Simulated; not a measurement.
**SiO2: density, localisation and related maps**

```
CELL_PARAMETERS angstrom
4.94649 0.00000 0.00000
0.00000 4.94649 0.00000
0.00000 0.00000 7.12990
ATOMIC_POSITIONS crystal
Si 0.00000 0.00000 0.00000
Si 0.50000 0.50000 0.50000
Si 0.00000 0.50000 0.25000
Si 0.50000 0.00000 0.75000
O 0.25000 0.59817 0.37500
O 0.75000 0.09817 0.87500
O 0.09817 0.25000 0.12500
O 0.59817 0.75000 0.62500
O 0.75000 0.40183 0.37500
O 0.25000 0.90183 0.87500
O 0.40183 0.25000 0.62500
O 0.90183 0.75000 0.12500
```

Space group I-42d; changed on purpose from its base cell (strain +0.000 along x and y, -0.025 along z, atoms carried along); computed pressure about 4 GPa in this cell.

Method: DFT r2SCAN, scalar-relativistic, plane waves, PAW.

The density is the valence pseudo-density of a PAW calculation; it isn't the true density close to the nuclei.

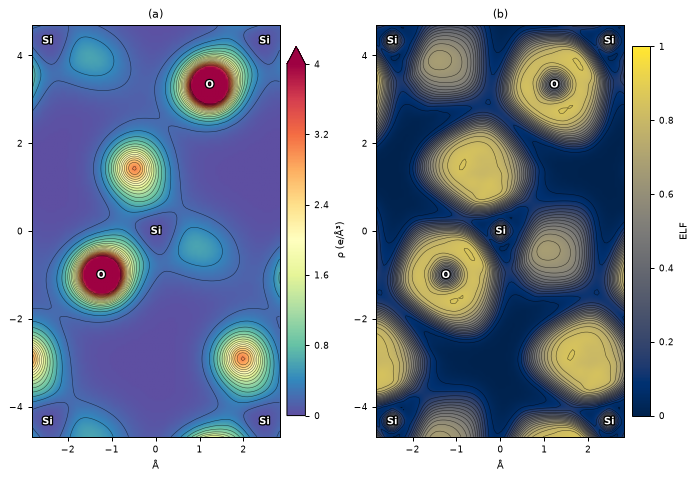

Figure 1. (a) valence pseudo-density; (b) electron localisation function on the (011) plane of the conventional cell.

Question: Interpret the plot.

Answer: The section cuts through Si and O sites.
Atoms just off the plane (O, 0.5 Å away) can leave unmarked features too.
Si–O (1.60 Å): ρ is about 1.3 e/Å³ halfway; the ELF peaks at about 0.85 between the atoms: a short, strongly polar bond.
Between the atoms the lowest density in this plane is 0.004 e/Å³.
The ELF also peaks beside O, away from the bonds: lone-pair regions.

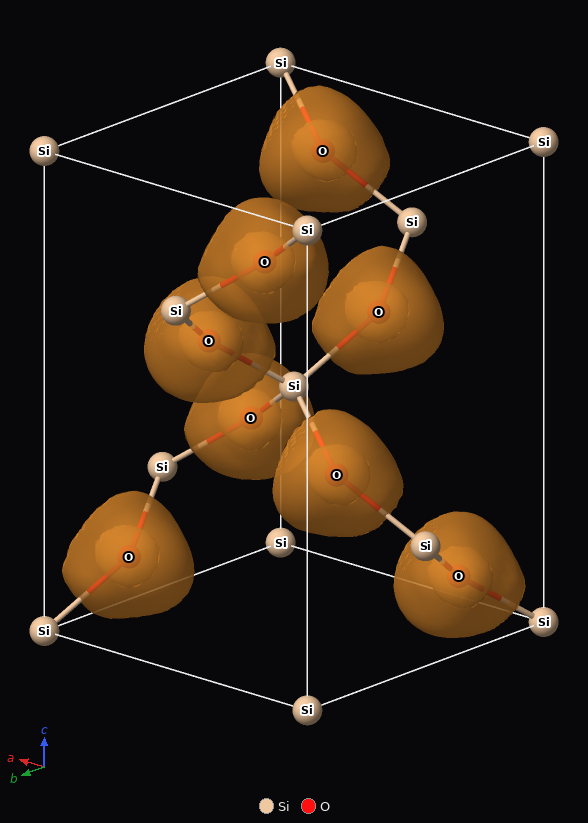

Figure 2. Isosurface of the ELF at 0.75 (orange), seen at an oblique angle. Core shells and regions of very low density are left out. Sticks mark near contacts.

Question: Identify the bonds, lone pairs and shells in this picture.

Answer: The surface consists of eight regions on O in which the atom's valence shell and bonds are merged, counted in one cell of 12 atoms. Any copies at cell faces, edges or corners count once.

Question: Does the calculation give a band gap?

Answer: It is gapped, with a Kohn–Sham gap of 6.7 eV on the k-point mesh, an upper bound to the gap of this method.

Run time: the r2SCAN single point behind this (6 atoms in its input) took 8.2 s on 2 threads of AMD EPYC 7R43 (Zen 3), with a peak memory of 0.63 GiB. Command: `dft run input.yaml --threads 2 --pin off --max-ram 5120MiB --backend cpu --events-out ev --progress --plain --runs-dir out`. The host was shared, so the time is rough. The program was a development build.
